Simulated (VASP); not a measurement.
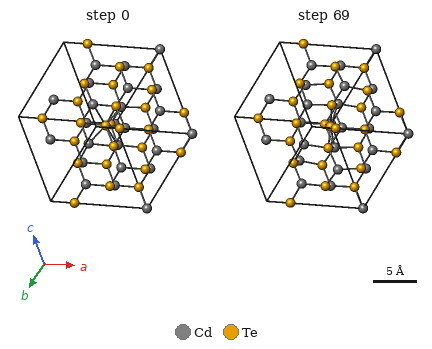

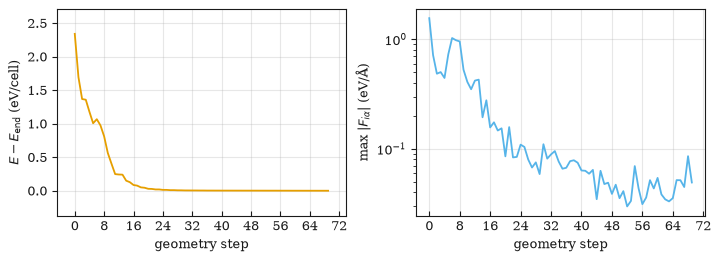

First and last geometry of a relaxation of a defect cell of composition Cd16Te17, with the history of the run. A ball-and-stick model of the cell of the calculation (origin shifted), seen from a free direction.

The run lets the atoms move in a fixed cell.

The calculation used Kohn-Sham DFT of a periodic cell, PBE, VASP PAW PBE potentials, recommended in VASP 6.6.1.

Input file:
```
SYSTEM = Cd16Te17
ALGO = Normal
EDIFF = 1E-6
EDIFFG = -0.025
ENCUT = 450
GGA = PE
IBRION = 2
ICORELEVEL = 1
ISIF = 2
ISMEAR = 0
ISYM = 0
LASPH = .TRUE.
LCHARG = .FALSE.
LREAL = Auto
LUSENCCL = .FALSE.
LWAVE = .FALSE.
NELECT = 292.0
NELM = 80
NSW = 70
PREC = Normal
SIGMA = 0.01
```

Command:
```bash
cat potpaw_PBE.64/Cd/POTCAR potpaw_PBE.64/Te/POTCAR > POTCAR
mpirun -np 1 vasp_std > vasp.out
```

### Read the history and describe the run.

The relaxation stopped without meeting its thresholds, so the last structure isn't shown to be converged. A Te atom moves most: 1.07 Å along +a. Largest moves by element: Te 1.07 Å, Cd 0.37 Å. The cell doesn't change. Among the contacts that change: Te–Te 2.943 → 4.031 Å, Cd–Te 3.265 → 4.172 Å, Cd–Te 3.346 → 4.182 Å, Cd–Te 3.318 → 4.122 Å. Near contacts open, among them: Te–Te (2.94 → 4.03 Å). Among the angles between lasting bonds that change: Cd–Te–Te 124.7° → 169.4°, Cd–Te–Te 125.0° → 167.9°, Cd–Te–Te 127.9° → 167.6°. The energy falls by 2.340 eV per cell of the calculation in 69 geometry steps. Largest force component: 1.6 eV/Å at the start, 0.049 eV/Å at the end.

Run time: the PBE relaxation behind this (33 atoms in its input) lasted 1.9 h of wall time on one NVIDIA H100 GPU, with one MPI rank of AMD EPYC 7R13 (Zen 3). The host and GPU were shared with other jobs, which can slow a run.
